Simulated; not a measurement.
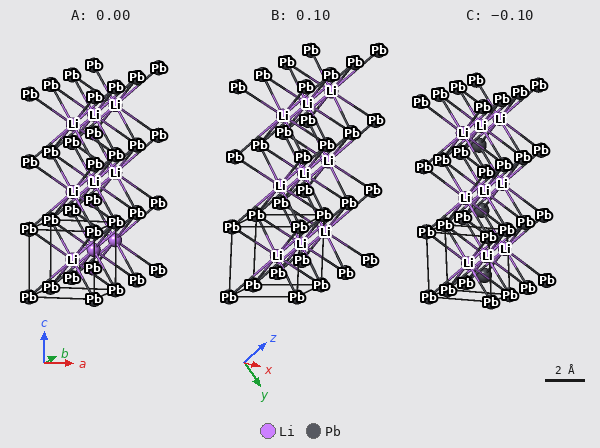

A scan of a crystal of LiPb (R-3m): the cell is strained along z alone, with the atoms kept at their fractional coordinates. x, y and z are the Cartesian axes of the input. A ball-and-stick model of the cell of the calculation, repeated 1 × 3 × 3 with one cell outlined, seen slightly off an axis.

Computed with DFT PBEsol, scalar-relativistic, plane waves, PAW. (plane-wave cutoff 420 eV; k-point mesh 12 × 12 × 12; occupations gaussian; smearing width 0.15 eV; no spin polarisation). Energies (free energies at the smearing named) are counted from the cell as listed in its source, which wasn't relaxed.

Question: Rank the frames from lowest to highest energy.

Answer: Lowest first: A (the strain 0.00, 0.0 meV/atom), C (the strain −0.10, 35.2 meV/atom), B (the strain 0.10, 43.3 meV/atom). Over the whole scan: of the computed points the lowest is at the strain −0.025, −1.2 meV/atom. The end points stand at 35.2 meV/atom (−0.10) and 43.3 meV/atom (0.10). The unrelaxed reference is under a pressure of −0.8 GPa, which tilts the curve. The distortion keeps the space group R-3m. At the strain −0.10 the cell of the drawing goes a 3.542 → 3.426 Å, b 3.542 → 3.426 Å, c 3.542 → 3.426 Å, α 89.5° → 93.4°, β 89.5° → 93.4°, γ 89.5° → 93.4°.

Time and hardware: 10 of the runs behind this (PBEsol single point; inputs of 2 atoms) needed 6.1 to 13 s of wall time each (median 6.4 s), on one thread of Arm Neoverse V1. Launch command: `dft run input.yaml --threads 1 --pin off --max-ram 2560MiB --backend cpu --events-out ev --progress --plain --runs-dir out`. The hosts were shared with other jobs. The program was a development build.
